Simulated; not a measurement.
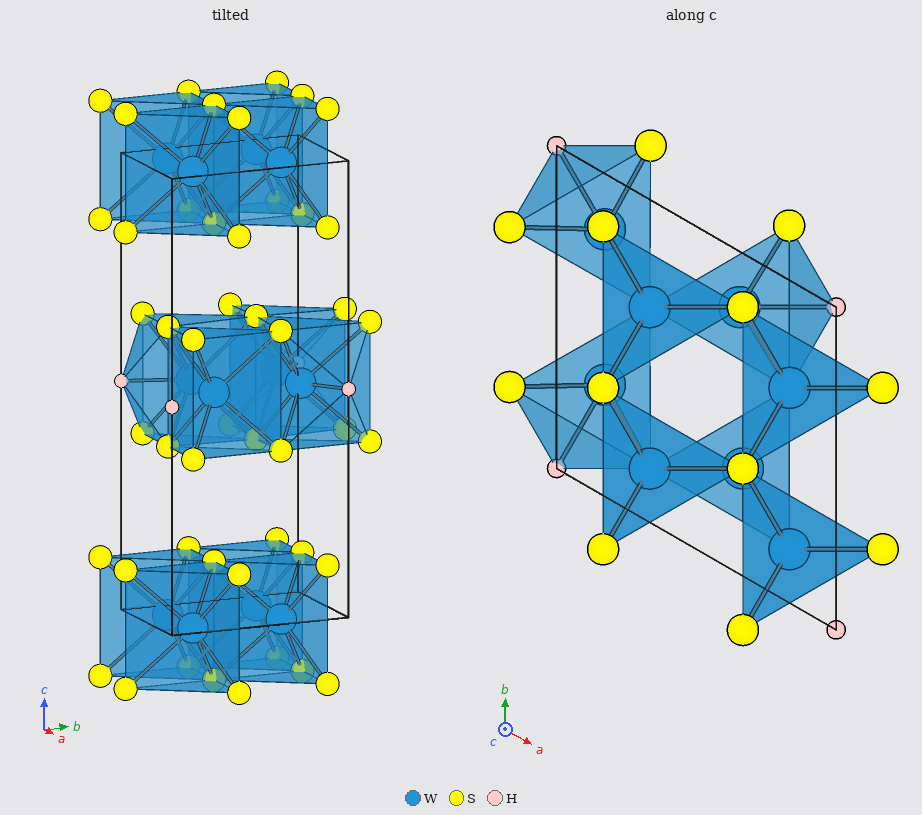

An orthographic polyhedral view of the structure, slightly off an axis and along the c axis. The simulation cell is outlined; an atom on or near a face, edge or corner is repeated at each equivalent position. Some atoms of the next cells are drawn as well.

Notes on the structure:

The formula is HW₈S₁₆. Within 0.01 Å the space group is P-6m2 (No. 187), primitive hexagonal. The cell has 25 atoms, namely 1 H, 8 W, 16 S. S is surrounded by three W in a trigonal pyramidal arrangement. Each H atom is coordinated by three W in a trigonal planar arrangement. Some metal-metal contacts may not be counted. The contacts within bonding distance build HW4S8 and WS2 layers parallel to (001).

The initial geometry was a structure listed in the Materials Project, repeated into a supercell with a point defect put in. The atoms were relaxed in a fixed cell with DFT PBE+D3(BJ), scalar-relativistic, plane waves, PAW.

Cost: the PBE+D3(BJ) relaxation behind this (25 atoms in its input) took 2.5 min (wall time) on 4 threads of virtual AMD Turin (Zen 5), with a peak memory of 1.8 GiB. The host was shared, and the program was a development build.
